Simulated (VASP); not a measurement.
**Geometry relaxation, with input and output: SiO2 (part 1 of 3)**

SiO2 (P4₂/mnm, 6 atoms in the cell), computed with Kohn-Sham DFT of a periodic cell, r2SCAN, VASP PAW PBE potentials, recommended, no spin polarisation (VASP 6.6.1).

The structure derives from an entry of the Crystallography Open Database.

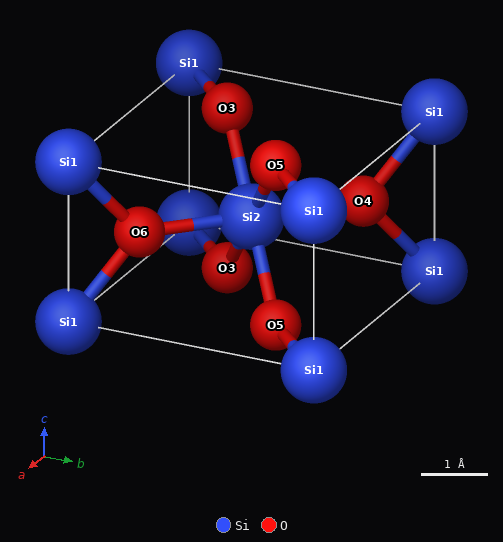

*The structure as given in the input (ball-and-stick view of the cell of the calculation, seen at an oblique angle; atoms are numbered from 1 in the order of the input).*

Near neighbours in the crystal (not all of them lie inside the picture): Si has 6 O at 1.76 to 1.81 Å; O has 3 Si at 1.76 to 1.81 Å.

## Key numbers

```json
{"quantity": "outcome", "value": "converged"}
{"quantity": "space group (tolerance 0.01 Å)", "value": "P4₂/mnm (136)"}
{"quantity": "electrons treated", "value": "32"}
{"quantity": "free energy", "value": "−58.8028 eV"}
{"quantity": "Fermi energy", "value": "7.927 eV"}
{"quantity": "gap on the k-point mesh", "value": "6.50 eV"}
{"quantity": "pressure", "value": "−0.07 GPa"}
{"quantity": "final volume", "value": "46.72 Å³"}
{"quantity": "largest force (length of the vector) at the end", "value": "0.002 eV/Å"}
{"quantity": "final cell", "value": "a = 4.182 Å, b = 4.182 Å, c = 2.672 Å, α = 90.00°, β = 90.00°, γ = 90.00°"}
{"quantity": "hardware", "value": "2 threads of Intel Xeon @ 2.50GHz (Skylake/Cascade Lake), 64 GiB of memory available, shared host"}
{"quantity": "wall time", "value": "7.1 min (CPU time 14 min)"}
{"quantity": "peak memory", "value": "0.22 GiB"}
```

## INCAR
```
SYSTEM = SiO2
  ALGO = Normal
  EDIFF = 1E-6
  EDIFFG = -0.01
  ENCUT = 600
  IBRION = 2
  ISIF = 3
  ISMEAR = 0
  KPAR = 2
  LASPH = .TRUE.
  LCHARG = .FALSE.
  LMIXTAU = .TRUE.
  LREAL = .FALSE.
  LWAVE = .FALSE.
  METAGGA = R2SCAN
  NELM = 80
  NSW = 90
  PREC = Accurate
  SIGMA = 0.03
```

## KPOINTS
```
k-points
0
G
  8 8 10
  0 0 0
```

## POSCAR
```
SiO2
1.0
    4.1773000000      0.0000000000      0.0000000000
    0.0000000000      4.1773000000      0.0000000000
    0.0000000000      0.0000000000      2.6652000000
Si O
2 4
Direct
    0.0000000000      0.0000000000      0.0000000000
    0.5000000000      0.5000000000      0.5000000000
    0.3059000000      0.3059000000      0.0000000000
    0.1941000000      0.8059000000      0.5000000000
    0.6941000000      0.6941000000      0.0000000000
    0.8059000000      0.1941000000      0.5000000000
```

Launch command:
```bash
cat potpaw_PBE.64/Si/POTCAR potpaw_PBE.64/O/POTCAR > POTCAR
mpirun -np 2 vasp_std > vasp.out
```

## OSZICAR
```
N       E                     dE             d eps       ncg     rms          rms(c)
DAV:   1     0.170885843699E+03    0.17089E+03   -0.20490E+04  3624   0.178E+03
DAV:   2    -0.648527222521E+02   -0.23574E+03   -0.22620E+03  4940   0.356E+02
DAV:   3    -0.728131369855E+02   -0.79604E+01   -0.79351E+01  4312   0.694E+01
DAV:   4    -0.728731600081E+02   -0.60023E-01   -0.59970E-01  4268   0.677E+00
DAV:   5    -0.728737695546E+02   -0.60955E-03   -0.60944E-03  4172   0.673E-01    0.180E+01
DAV:   6    -0.598582535650E+02    0.13016E+02   -0.10519E+01  4116   0.218E+01    0.989E+00
DAV:   7    -0.585142972372E+02    0.13440E+01   -0.20618E+00  3940   0.144E+01    0.338E+00
DAV:   8    -0.616011426972E+02   -0.30868E+01   -0.12241E+00  3936   0.969E+00    0.193E+00
DAV:   9    -0.584672834315E+02    0.31339E+01   -0.94829E-01  3864   0.746E+00    0.660E-01
DAV:  10    -0.586613238896E+02   -0.19404E+00   -0.52102E-02  4172   0.246E+00    0.452E-01
DAV:  11    -0.587654172305E+02   -0.10409E+00   -0.27249E-02  4024   0.147E+00    0.167E-01
DAV:  12    -0.588017856706E+02   -0.36368E-01   -0.16449E-02  3816   0.161E+00    0.133E-01
DAV:  13    -0.588007849685E+02    0.10007E-02   -0.12099E-03  4004   0.392E-01    0.655E-02
DAV:  14    -0.588015816962E+02   -0.79673E-03   -0.90885E-04  4192   0.242E-01    0.277E-02
DAV:  15    -0.588016163958E+02   -0.34700E-04   -0.84190E-05  4060   0.103E-01    0.126E-02
DAV:  16    -0.588016404753E+02   -0.24080E-04   -0.15890E-05  3928   0.558E-02    0.862E-03
DAV:  17    -0.588016393050E+02    0.11703E-05   -0.40146E-06  4016   0.203E-02    0.417E-03
DAV:  18    -0.588016412554E+02   -0.19504E-05   -0.70285E-07  2432   0.113E-02    0.141E-03
DAV:  19    -0.588016412330E+02    0.22438E-07   -0.10057E-07  2180   0.323E-03
   1 F= -.58801641E+02 E0= -.58801641E+02  d E =-.588016E+02
       N       E                     dE             d eps       ncg     rms          rms(c)
DAV:   1    -0.588175871416E+02   -0.15946E-01   -0.51206E-01  4076   0.667E+00    0.111E+00
DAV:   2    -0.588012303089E+02    0.16357E-01   -0.58966E-02  4088   0.196E+00    0.269E-01
DAV:   3    -0.588002880111E+02    0.94230E-03   -0.43211E-03  3984   0.521E-01    0.120E-01
DAV:   4    -0.588003091222E+02   -0.21111E-04   -0.34303E-04  3912   0.212E-01    0.538E-02
DAV:   5    -0.588002755865E+02    0.33536E-04   -0.17476E-04  3904   0.154E-01    0.169E-02
DAV:   6    -0.588003055768E+02   -0.29990E-04   -0.58937E-05  3796   0.103E-01    0.960E-03
DAV:   7    -0.588003005062E+02    0.50706E-05   -0.20383E-05  3916   0.527E-02    0.524E-03
DAV:   8    -0.588003098325E+02   -0.93263E-05   -0.73895E-06  3800   0.319E-02    0.153E-03
DAV:   9    -0.588003104977E+02   -0.66523E-06   -0.31792E-07  2292   0.714E-03
   2 F= -.58800310E+02 E0= -.58800310E+02  d E =0.133074E-02
       N       E                     dE             d eps       ncg     rms          rms(c)
DAV:   1    -0.588089502049E+02   -0.86404E-02   -0.18118E-01  4076   0.399E+00    0.662E-01
DAV:   2    -0.588031441440E+02    0.58061E-02   -0.20604E-02  4092   0.116E+00    0.162E-01
DAV:   3    -0.588028077143E+02    0.33643E-03   -0.15546E-03  3964   0.313E-01    0.689E-02
DAV:   4    -0.588028106779E+02   -0.29636E-05   -0.12522E-04  3932   0.128E-01    0.303E-02
DAV:   5    -0.588028074138E+02    0.32641E-05   -0.61024E-05  3896   0.914E-02    0.987E-03
DAV:   6    -0.588028140885E+02   -0.66747E-05   -0.20097E-05  3784   0.602E-02    0.576E-03
DAV:   7    -0.588028132155E+02    0.87296E-06   -0.75857E-06  3884   0.322E-02
   3 F= -.58802813E+02 E0= -.58802813E+02  d E =-.117198E-02
       N       E                     dE             d eps       ncg     rms          rms(c)
DAV:   1    -0.588028190514E+02   -0.49629E-05   -0.81252E-05  4112   0.872E-02    0.142E-02
DAV:   2    -0.588028157293E+02    0.33220E-05   -0.93905E-06  3904   0.248E-02    0.361E-03
DAV:   3    -0.588028155499E+02    0.17940E-06   -0.75001E-07  1988   0.711E-03
   4 F= -.58802816E+02 E0= -.58802816E+02  d E =-.117432E-02
       N       E                     dE             d eps       ncg     rms          rms(c)
DAV:   1    -0.588028524110E+02   -0.36682E-04   -0.14052E-02  3800   0.105E+00    0.475E-02
DAV:   2    -0.588028442961E+02    0.81149E-05   -0.23660E-04  4160   0.127E-01    0.281E-02
DAV:   3    -0.588028374435E+02    0.68527E-05   -0.18965E-05  4080   0.496E-02    0.596E-03
DAV:   4    -0.588028344452E+02    0.29982E-05   -0.43934E-06  3904   0.304E-02    0.140E-03
DAV:   5    -0.588028339290E+02    0.51624E-06   -0.26245E-06  2556   0.227E-02
   5 F= -.58802834E+02 E0= -.58802834E+02  d E =-.183790E-04
       N       E                     dE             d eps       ncg     rms          rms(c)
DAV:   1    -0.588028493392E+02   -0.14894E-04   -0.20758E-03  3800   0.402E-01    0.184E-02
DAV:   2    -0.588028481059E+02    0.12333E-05   -0.30080E-05  4172   0.454E-02    0.108E-02
DAV:   3    -0.588028468569E+02    0.12490E-05   -0.22625E-06  2664   0.180E-02    0.202E-03
DAV:   4    -0.588028464056E+02    0.45129E-06   -0.74982E-07  2164   0.117E-02
   6 F= -.58802846E+02 E0= -.58802846E+02  d E =-.308557E-04
```

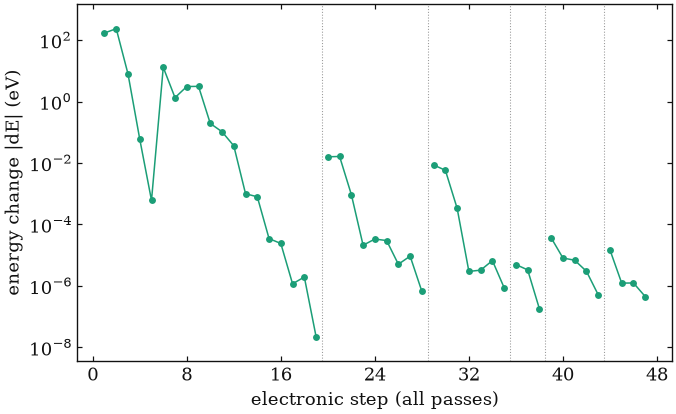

*Convergence of the self-consistent field: energy change |dE| against the electronic step. Each stretch between dotted lines is the SCF of one geometry step of a relaxation.*

The 6 ionic steps take 3 to 19 electronic steps each. The density is held fixed in the first few steps, and dE rises again when its update begins.

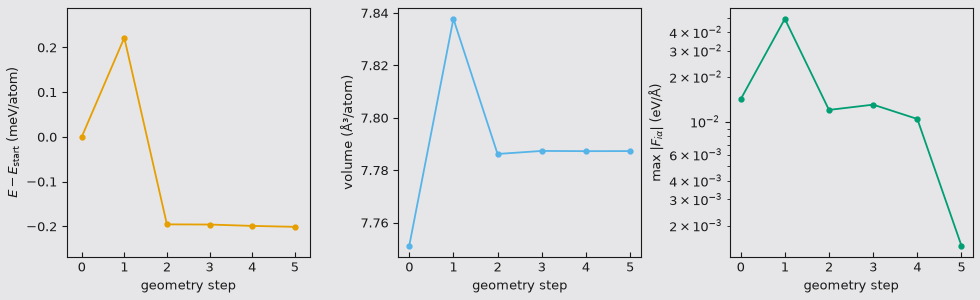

*Progress of the relaxation, step by step (steps are counted from 0).*

The atoms keep their places relative to the cell (all moves are under 0.005 Å). The volume changes by +0.5 %, with a = b 4.177 → 4.182 Å (+0.1 %), c 2.665 → 2.672 Å (+0.3 %). The space group stays P4_2/mnm (No. 136). After 5 geometry steps the energy has fallen by 0.2 meV per atom. Largest force component: 0.014 eV/Å at the start, 0.0015 eV/Å at the end. (Atoms are counted from 1 in the order of the input.)

## Parts of OUTCAR
```
SYSTEM = SiO2
   EDIFF = 1E-6
   EDIFFG = -0.01
   ENCUT = 600
   IBRION = 2
   ISIF = 3
   ISMEAR = 0
   LASPH = .TRUE.
   LREAL = .FALSE.
   METAGGA = R2SCAN
   NELM = 80
   NSW = 90
   PREC = Accurate

 ion  position               nearest neighbor table
   1  0.000  0.000  0.000-   4 1.76   6 1.76   4 1.76   6 1.76   5 1.81   3 1.81
   2  0.500  0.500  0.500-   3 1.76   5 1.76   3 1.76   5 1.76   4 1.81   6 1.81
   3  0.306  0.306  0.000-   2 1.76   2 1.76   1 1.81
   4  0.194  0.806  0.500-   1 1.76   1 1.76   2 1.81
   5  0.694  0.694  0.000-   2 1.76   2 1.76   1 1.81
   6  0.806  0.194  0.500-   1 1.76   1 1.76   2 1.81

  LATTYP: Found a simple tetragonal cell.
 ALAT       =     4.1773000000
 C/A-ratio  =     0.6380197735

  Lattice vectors:

 A1 = (   4.1773000000,   0.0000000000,   0.0000000000)
 A2 = (   0.0000000000,   4.1773000000,   0.0000000000)
 A3 = (   0.0000000000,   0.0000000000,   2.6652000000)

Analysis of symmetry for initial positions (statically):
=====================================================================
 Subroutine PRICEL returns:
 Original cell was already a primitive cell.

 Routine SETGRP: Setting up the symmetry group for a
 simple tetragonal supercell.

 Subroutine GETGRP returns: Found 16 space group operations
 (whereof  8 operations were pure point group operations)
 out of a pool of 16 trial point group operations.

The static configuration has the point symmetry D_2h.
 The point group associated with its full space group is D_4h.

Analysis of symmetry for dynamics (positions and initial velocities):
=====================================================================
 Subroutine PRICEL returns:
 Original cell was already a primitive cell.

 Routine SETGRP: Setting up the symmetry group for a
 simple tetragonal supercell.

 Subroutine GETGRP returns: Found 16 space group operations
 (whereof  8 operations were pure point group operations)
 out of a pool of 16 trial point group operations.

The dynamic configuration has the point symmetry D_2h.
 The point group associated with its full space group is D_4h.

 Subroutine INISYM returns: Found 16 space group operations
 (whereof  8 operations are pure point group operations),
 and found     1 'primitive' translations

----------------------------------------------------------------------------------------

                                     Primitive cell

  volume of cell :      46.5073

  direct lattice vectors                    reciprocal lattice vectors
     4.177300000  0.000000000  0.000000000     0.239389079  0.000000000  0.000000000
     0.000000000  4.177300000  0.000000000     0.000000000  0.239389079  0.000000000
     0.000000000  0.000000000  2.665200000     0.000000000  0.000000000  0.375206363

  length of vectors
     4.177300000  4.177300000  2.665200000     0.239389079  0.239389079  0.375206363

  position of ions in fractional coordinates (direct lattice)
     0.000000000  0.000000000  0.000000000
     0.500000000  0.500000000  0.500000000
     0.305900000  0.305900000  0.000000000
     0.194100000  0.805900000  0.500000000
     0.694100000  0.694100000  0.000000000
     0.805900000  0.194100000  0.500000000

  ion indices of the primitive-cell ions
   primitive index   ion index
                 1           1
                 2           2
                 3           3
                 4           4
                 5           5
                 6           6

----------------------------------------------------------------------------------------

 KPOINTS: k-points

Automatic generation of k-mesh.
 Grid dimensions read from file:
 generate k-points for:    8    8   10

 Generating k-lattice:

  Cartesian coordinates                     Fractional coordinates (reciprocal lattice)
     0.029923635  0.000000000  0.000000000     0.125000000  0.000000000  0.000000000
     0.000000000  0.029923635  0.000000000     0.000000000  0.125000000  0.000000000
     0.000000000  0.000000000  0.037520636     0.000000000  0.000000000  0.100000000

  Length of vectors
     0.029923635  0.029923635  0.037520636

  Shift w.r.t. Gamma in fractional coordinates (k-lattice)
     0.000000000  0.000000000  0.000000000

 Subroutine IBZKPT returns following result:
 ===========================================

 Found     90 irreducible k-points:

 Following reciprocal coordinates:
            Coordinates               Weight
  0.000000  0.000000  0.000000      1.000000
  0.125000  0.000000  0.000000      4.000000
  0.250000  0.000000  0.000000      4.000000
  0.375000  0.000000  0.000000      4.000000
  0.500000  0.000000  0.000000      2.000000
  0.125000  0.125000  0.000000      4.000000
  0.250000  0.125000  0.000000      8.000000
  0.375000  0.125000  0.000000      8.000000
  0.500000  0.125000  0.000000      4.000000
  0.250000  0.250000  0.000000      4.000000
  0.375000  0.250000  0.000000      8.000000
  0.500000  0.250000  0.000000      4.000000
  0.375000  0.375000  0.000000      4.000000
  0.500000  0.375000  0.000000      4.000000
  0.500000  0.500000  0.000000      1.000000
  0.000000  0.000000  0.100000      2.000000
  0.125000  0.000000  0.100000      8.000000
  0.250000  0.000000  0.100000      8.000000
  0.375000  0.000000  0.100000      8.000000
  0.500000  0.000000  0.100000      4.000000
  0.125000  0.125000  0.100000      8.000000
  0.250000  0.125000  0.100000     16.000000
  0.375000  0.125000  0.100000     16.000000
  0.500000  0.125000  0.100000      8.000000
 [... further k-points ...]
   k-points           NKPTS =     90   k-points in BZ     NKDIM =     90   number of bands    NBANDS=     20
   number of dos      NEDOS =    301   number of ions     NIONS =      6
   total plane-waves  NPLWV =  31104
   dimension x,y,z NGX =    36 NGY =   36 NGZ =   24
   dimension x,y,z NGXF=    72 NGYF=   72 NGZF=   48
   ions per type =               2   4
   NGX,Y,Z   is equivalent  to a cutoff of  14.33, 14.33, 14.97 a.u.
   NGXF,Y,Z  is equivalent  to a cutoff of  28.65, 28.65, 29.94 a.u.
 SYSTEM =  SiO2
   PREC   = accura    normal or accurate (medium, high low for compatibility)
   ISTART =      0    job   : 0-new  1-cont  2-samecut
   ICHARG =      2    charge: 1-file 2-atom 10-const
   ISPIN  =      1    spin polarized calculation?
   LNONCOLLINEAR =      F non collinear calculations
   LSORBIT =      F    spin-orbit coupling
   LASPH  =      T    aspherical Exc in radial PAW
   ENCUT  =  600.0 eV  44.10 Ry    6.64 a.u.   8.34  8.34  5.32*2*pi/ulx,y,z
   NELM   =     80;   NELMIN=  2; NELMDL= -5     # of ELM steps
   EDIFF  = 0.1E-05   stopping-criterion for ELM
   LREAL  =      F    real-space projection
   EDIFFG = -.1E-01   stopping-criterion for IOM
   NSW    =     90    number of steps for IOM
   IBRION =      2    ionic relax: 0-MD 1-quasi-New 2-CG
   NFREE  =      1    steps in history (QN), initial steepest desc. (CG)
   ISIF   =      3    stress and relaxation
   ISYM   =      2    0-nonsym 1-usesym 2-fastsym
   POTIM  = 0.5000    time-step for ionic-motion
   TEBEG  =    0.0;   TEEND  =   0.0 temperature during run
   PSTRESS=    0.0 pullay stress
   NELECT =      32.0000    total number of electrons
   NUPDOWN=      -1.0000    fix difference up-down
   EMIN   =  10.00;   EMAX   =-10.00  energy-range for DOS
   EFERMI =   0.00;   METHOD = LEGACY
   ISMEAR =     0;   SIGMA  =   0.03  broadening in eV -4-tet -1-fermi 0-gaus
   EFERMI_NEDOS =   21; number of points for ismear=-14 and -15
   IALGO  =     38    algorithm
   IMIX   =      4    mixing-type and parameters
     AMIX     =   0.40;   BMIX     =  1.00
     AMIX_MAG =   1.60;   BMIX_MAG =  1.00
  volume/ion in A,a.u.               =       7.75        52.31
  Fermi-wavevector in a.u.,A,eV,Ry     =   1.445277  2.731178 28.420200  2.088826
  Thomas-Fermi vector in A             =   2.563477
   LORBIT       =      0    0 simple, 1 ext, 2 COOP (PROOUT), +10 PAW based schemes
   METAGGA = R2SCAN    functional components
   LHFCALC =     F    Hartree Fock is set to
   AEXX    =    0.0000 exact exchange contribution
   IVDW    =     0    specifies the selected vdW correction
   LEPSILON=     F    determine dielectric tensor
   LRPA    =     F    only Hartree local field effects (RPA)
 conjugate gradient relaxation of ions
 non-spin polarized calculation
 Gauss-broadening in eV      SIGMA  =   0.03
  energy-cutoff  :      600.00
  volume of cell :       46.51
 maximum number of plane-waves:      1576
 NGX is ok and might be reduce to    36
   NGX = 17   NGY = 17   NGZ = 11

--------------------------------------- Ionic step        1  -------------------------------------------

 number of electron      32.0000002 magnetization

 Free energy of the ion-electron system (eV)
  ---------------------------------------------------
  ext. energy  EPLUGINS =         0.00000000
  ---------------------------------------------------
  free energy    TOTEN  =       -58.80164123 eV

  energy without entropy =      -58.80164123  energy(sigma->0) =      -58.80164123

------------------------ aborting loop because EDIFF is reached ----------------------------------------

  FORCE on cell =-STRESS in cart. coord.  units (eV):
  Direction    XX          YY          ZZ          XY          YZ          ZX
  --------------------------------------------------------------------------------------
  -------------------------------------------------------------------------------------
  Total        0.3488388      0.3488388      0.6863166      0.0000000      0.0000000      0.0000000
  in kB       12.0175030     12.0175030     23.6436174      0.0000000      0.0000000      0.0000000
  external PRESSURE =      15.8928745 kB  Pullay stress =       0.0000000 kB

 VOLUME and BASIS-vectors are now :
 -----------------------------------------------------------------------------
  energy-cutoff  :      600.00
  volume of cell :       46.51
      direct lattice vectors                 reciprocal lattice vectors
     4.177300000  0.000000000  0.000000000     0.239389079  0.000000000  0.000000000
     0.000000000  4.177300000  0.000000000     0.000000000  0.239389079  0.000000000
     0.000000000  0.000000000  2.665200000     0.000000000  0.000000000  0.375206363

 POSITION                                       TOTAL-FORCE (eV/Angst)
```
